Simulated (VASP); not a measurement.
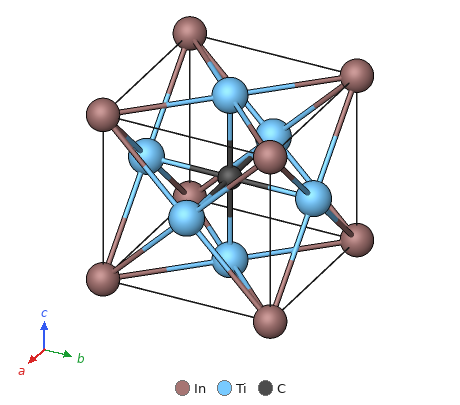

Ti3InC, space group Pm-3m (No. 221), a = 4.236 Å, b = 4.236 Å, c = 4.236 Å, α = 90.00°, β = 90.00°, γ = 90.00°

```
site  Wyckoff       x       y       z
  In       1a  0.0000  0.0000  0.0000
  Ti       3c  0.0000  0.5000  0.5000
   C       1b  0.5000  0.5000  0.5000
```

Source: a cell listed in the Materials Project, as set up for an electronic-structure calculation.

**Compute the Voronoi cell of each site (no radii): faces and volume.**

```csv
site,faces above 1 % of the sphere,volume (Å³),solid angle by neighbour (%)
In,12,19.00,Ti 100
Ti,14,15.83,In 33 Ti 33 C 33
C,6,9.50,Ti 100
```

Weighted by multiplicity the volumes add up to the cell volume, 76.0 Å³.

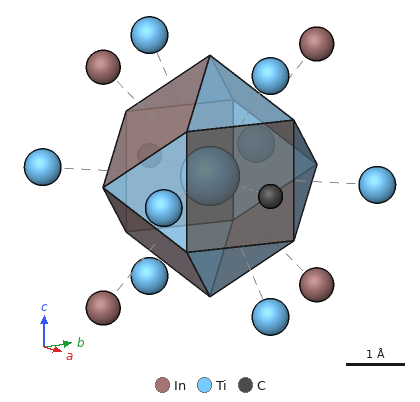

The computed Voronoi cell of Ti, with the neighbours that bound it.

The PBE single point behind this (5 atoms in its input) took 36 s (wall time) on one MPI rank of AMD EPYC 9R45 (Zen 5). Launch command: `mpirun -np 1 vasp_std > vasp.out`. The host was shared, so the time is rough.
